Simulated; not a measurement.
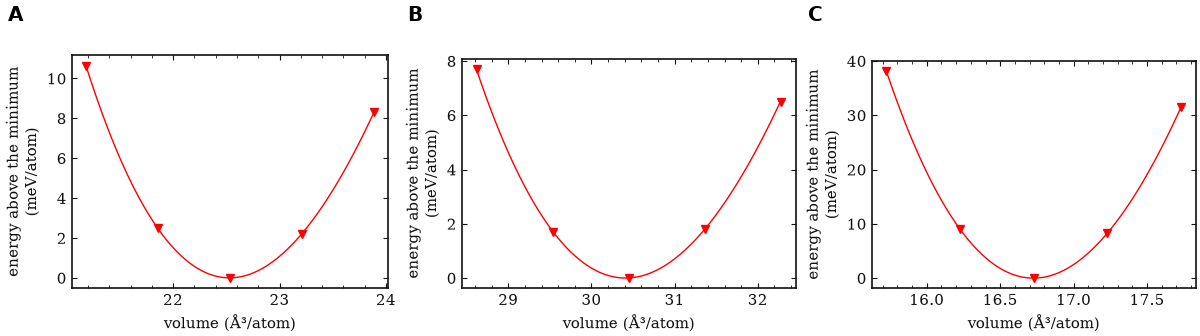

Each panel shows the energy above the minimum against volume for one of these solids: NaCuTe, P4/nmm (No. 129); Nb₃Si, Pm-3m (No. 221); RbCl, Pm-3m (No. 221).

Method: third-order Birch-Murnaghan fit to density functional energies at scaled volumes of the given relaxed cell, shape and atoms relaxed at each volume (as far as symmetry leaves them free); energies count from the fitted minimum; plane waves with PAW datasets, Γ-centred k mesh. Level: r2SCAN, no spin polarisation.

> Which panel belongs to which solid?

A is NaCuTe (energy above the minimum from 0.0 meV/atom to 10.6 meV/atom, V0 22.53 Å³/atom, B0 36.9 GPa); B is RbCl (energy above the minimum from 0.0 meV/atom to 7.7 meV/atom, V0 30.41 Å³/atom, B0 20.6 GPa); C is Nb₃Si (energy above the minimum from 0.0 meV/atom to 38.1 meV/atom, V0 16.73 Å³/atom, B0 184 GPa).

Timing: 15 of the runs behind this (inputs of 2 to 6 atoms) took 2.5 s to 2.3 min of wall time each (median 15 s), on one thread of Arm Neoverse V1 or Arm Neoverse V2. The hosts were shared, and the program was a development build.
